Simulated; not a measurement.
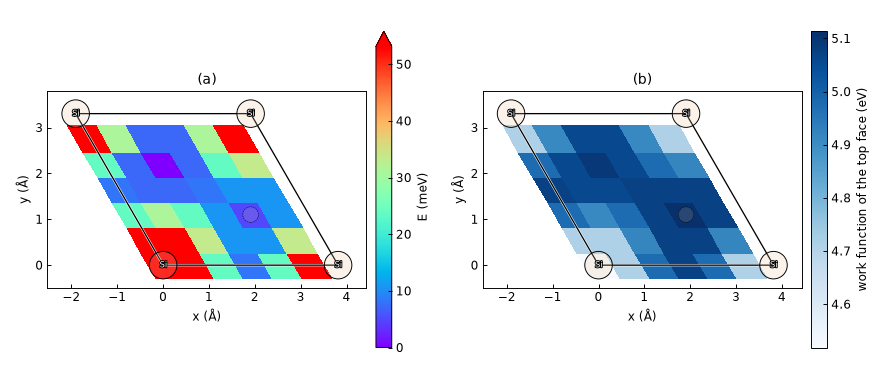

CO on a Si(001) slab cut from the P6_3/mmc phase, its upper half relaxed before the scan (8 atoms of substrate and one adsorbate in a 1 × 1 cell). CO (O end down) is moved over the surface cell at a fixed height above a rigid substrate; the origin of the map has the adsorbate above Si8; the height is held at 3.10 Å. Places are given modulo a cell vector. The map is drawn in real space over the plane of the surface. Grid: 6 × 6 points; 10 points were computed and 26 follow by symmetry. Energies: meV, counted from the lowest grid point. With one adsorbate in each 1 × 1 cell, its nearest image is 3.8 Å away, so neighbouring adsorbates interact. At a fixed height the lowest place need not be the adsorption site. Theory: DFT PBE+D3(BJ), scalar-relativistic, plane waves, PAW. Settings: cutoff 420 eV, k-mesh 9×9×1, gaussian smearing 0.05 eV, no spin polarisation.

Panel (a) is the energy and panel (b) the computed work function of the top face on the same grid.

In the figure: one coloured cell a grid point, labelled circles for the atoms of the top layer and small ones for the second layer, the outline of one cell of the plane, one colour for all values above the top of the scale.

Q: How does the work function of the top face vary over the map, and what is it at the lowest grid point?

A: It runs from 4.52 eV at the top site over a surface Si atom, (0/6, 0/6) of the cell vectors to 5.11 eV at a threefold hollow over a second-layer Si atom, (4/6, 2/6) of the cell vectors. At the lowest grid point, a threefold hollow, (2/6, 4/6) of the cell vectors, it is 5.09 eV.

PAW datasets: the set soft_1.

The run behind this (10 atoms in its input) needed 12 min (wall time) on one thread of Arm Neoverse N1. The command was `dft run input.yaml --threads 1 --pin off --max-ram 3072MiB --backend cpu --events-out ev --progress --plain --runs-dir out`. The host was shared, so the time is rough. The program was a development build.
